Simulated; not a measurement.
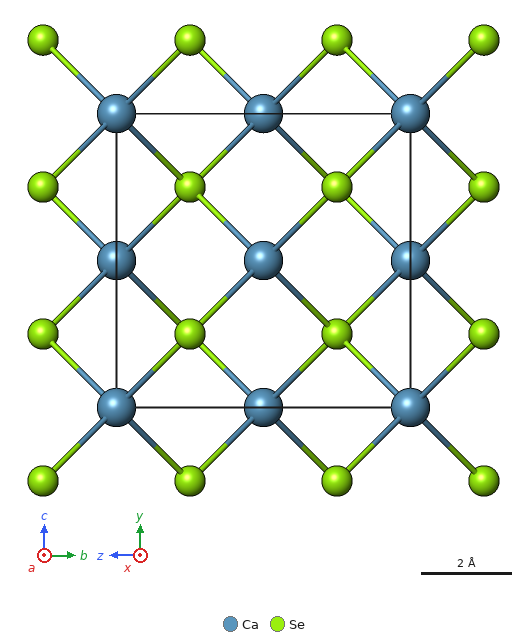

Solid CaSe (F-43m): the ratio of the cell's length along z to its lengths across, counted as 1 for the reference, is changed at fixed volume (a tetragonal or Bain path), with the atoms kept at their fractional coordinates. x, y and z are the Cartesian axes of the input. The picture shows the reference cell. A ball-and-stick model of the conventional cell (4 times the calculation's cell), seen along the a axis. Lengths and directions refer to the drawn axes.

Level of theory: DFT PBEsol, scalar-relativistic, plane waves, PAW. (plane-wave cutoff 420 eV; k-point mesh 8 × 8 × 8; occupations gaussian; smearing width 0.05 eV; no spin polarisation). Energies (free energies at the smearing named) are counted from the cell as listed in its source, which wasn't relaxed.

```
Ca Se
1.0
     0.00000    3.30000    3.30000
     3.30000    0.00000    3.30000
     3.30000    3.30000    0.00000
Ca Se
1 1
Direct
  0.00000 0.00000 0.00000
  0.75000 0.75000 0.75000
```

What energies does the calculation give (the relative ratio: 0.650, 0.707, 0.780, 0.850, 0.920, 0.960, 1.000, 1.050, 1.100, 1.200, 1.300, 1.414, 1.500)?

Answer.
```csv
axial ratio over its reference value,ΔE (meV/atom)
0.650,49.1
0.707,26.7
0.780,13.6
0.850,7.0
0.920,2.4
0.960,0.7
1.000,0.0
1.050,1.4
1.100,6.1
1.200,29.6
1.300,77.2
1.414,166.1
1.500,259.1
```

Of the computed points the lowest is at the relative ratio 1.00, 0.0 meV/atom. The end points stand at 49.1 meV/atom (0.65) and 259.1 meV/atom (1.50). The unrelaxed reference is under a pressure of −1.4 GPa. The distortion takes the space group from F-43m to I-4m2. At the relative ratio 1.50 the cell of the drawing goes a 6.600 → 5.766 Å, b 6.600 → 8.648 Å, c 6.600 → 5.766 Å.

As a plot:

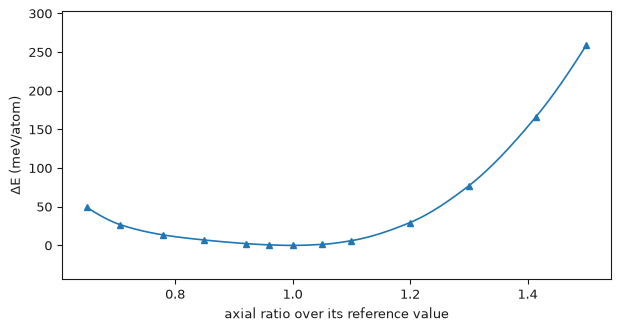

Time and hardware: 13 of the runs behind this (PBEsol single point; inputs of 2 atoms) took 3.2 to 8.8 s of wall time each (median 6.4 s), on one thread (processor not recorded). The program was a development build.
